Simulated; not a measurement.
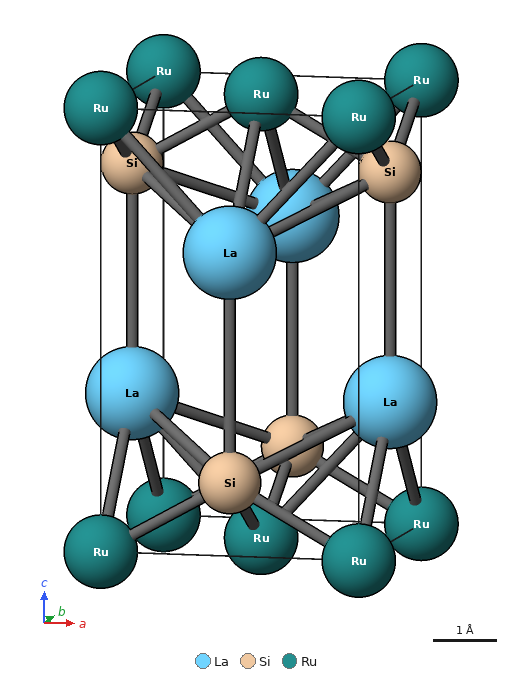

A ball-and-stick rendering, viewed slightly off an axis. The frame is the conventional unit cell; atoms at its boundary are shown with their periodic copies. Cell: a = 4.25 Å, b = 4.25 Å, c = 7.18 Å, α = 90.00°, β = 90.00°, γ = 90.00°.

The structure was taken from a structure as deposited in the Crystallography Open Database. Earlier steps of the study may have refined or changed the cell and positions. The program was used for an electronic-structure calculation on it.

> Describe the arrangement of the atoms.

The structure is one of LaSiRu. Its lattice is primitive tetragonal, its space group P4/nmm (No. 129). Among the common structure types it is PbFCl type. The cell has 6 atoms, namely 2 La, 2 Si, 2 Ru. La is coordinated by six Si and four Ru (about 3.2 to 3.7 Å to Si, 3.1 Å to Ru). Si is linked to six La and four Ru (about 3.2 to 3.7 Å to La, 2.4 Å to Ru). Not all metal-metal contacts are counted. The bonds build a three-dimensional framework.

The calculation used an electronic-structure code, DFT PBE, scalar-relativistic, plane waves, PAW, with a cutoff energy of 420 eV, an 8×8×4 grid in reciprocal space, Gaussian smearing of 0.05 eV, no spin polarisation.

> Is the electronic structure metallic or gapped?

A metal: bands cross the Fermi level.

> Give the Bader charge of each element.

La +1.17 e; Si -0.27 e; Ru -0.89 e.

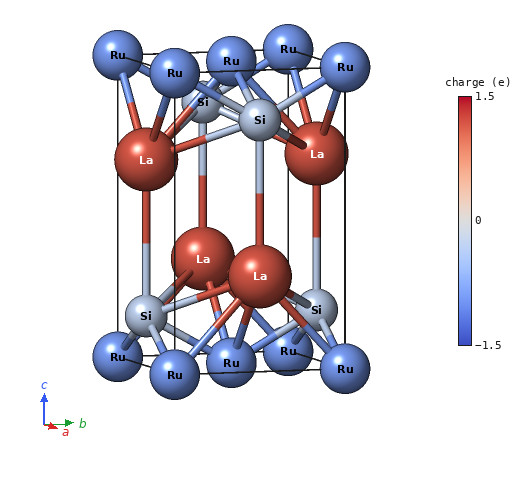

The atoms coloured by those charges. The run's cell of 6 atoms is drawn.

> Is this an equilibrium geometry for the method given?

Yes. All forces vanish to within 0.01 eV/Å. The pressure is 0.0 GPa, close to zero.

Run time: the PBE single point behind this (6 atoms in its input) took 33 s on 4 threads of Arm Neoverse V1, with a peak memory of 0.85 GiB. Launch command: `dft run input.yaml --threads 4 --pin off --max-ram 8192MiB --backend cpu --events-out ev --progress --plain --runs-dir out`. The host was shared, and the program was a development build.
